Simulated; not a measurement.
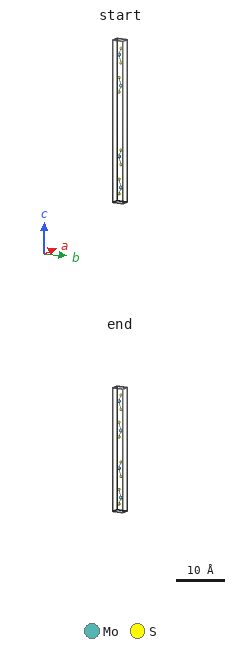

The structure of solid MoS₂ (built on the database structure type) before (top) and after (bottom) a relaxation, at one scale.

The picture is a ball-and-stick view of the cell of the calculation, seen from a free direction.

Method: DFT, PBE-D3(BJ), plane waves, PAW.

Input
```yaml
crystal:
  lattice:
    - [3.1837189491, 0.0, 0.0]
    - [-1.5918594745, 2.7571814884, 0.0]
    - [0.0, 0.0, 34.47923848]
  atoms:
    - { symbol: Mo, position: [0.66666667, 0.33333333, 0.90644437] }
    - { symbol: Mo, position: [0.66666667, 0.33333333, 0.27909697] }
    - { symbol: Mo, position: [0.33333333, 0.66666667, 0.72090303] }
    - { symbol: Mo, position: [0.33333333, 0.66666667, 0.09355563] }
    - { symbol: S, position: [0.33333333, 0.66666667, 0.9514537] }
    - { symbol: S, position: [0.33333333, 0.66666667, 0.32408825] }
    - { symbol: S, position: [0.66666667, 0.33333333, 0.76591034] }
    - { symbol: S, position: [0.66666667, 0.33333333, 0.13856869] }
    - { symbol: S, position: [0.33333333, 0.66666667, 0.86143131] }
    - { symbol: S, position: [0.33333333, 0.66666667, 0.23408966] }
    - { symbol: S, position: [0.66666667, 0.33333333, 0.67591175] }
    - { symbol: S, position: [0.66666667, 0.33333333, 0.0485463] }
kpoints:
  mp_grid: { grid: [12, 12, 2] }
hamiltonian:
  xc: pbe
  dispersion: d3bj
scf:
  occupations: { method: fermi_dirac, width: 0.02 }
relax:
  f_tol: 0.005
  cell: {}
```

Launched with:
```bash
dft run input.yaml --threads 8 --pin off --max-ram 11059MiB --backend cpu --events-out ev --progress --plain --runs-dir out
```

Q: What changed between the two?

A: The run was cut off at its time limit before the relaxation converged, so the last structure is only a point on the way. Over 19 accepted moves (20 points after the start) the energy falls by 18.0 meV per atom. Largest force component: 0.17 eV/Å at the start, 0.042 eV/Å at the end. Pressure: −1.31 GPa at the start and 0.01 GPa at the end. The line search rejected the trial step at point 1 of the run, counted from 0. The largest moves relative to the cell, 2.07 Å, are those of S6 and S11. S6 goes along +c. Largest moves by element: S 2.07 Å, Mo 1.69 Å. The drawn cell changes as follows: a = b 3.184 → 3.151 Å (−1.0 %), c 34.479 → 26.238 Å (−23.9 %); the volume changes by −25.5 %. Near-neighbour distances that change, for instance: Mo1–S5 2.406 → 2.399 Å. The space group stays P-3m1 (No. 164).

Timing: the PBE-D3(BJ) relaxation behind this (12 atoms in its input) was stopped at its time limit after 3.5 min of wall time on 8 threads of Arm Neoverse N1, with a peak memory of 1.5 GiB. The host was shared with other jobs. The program was a development build.
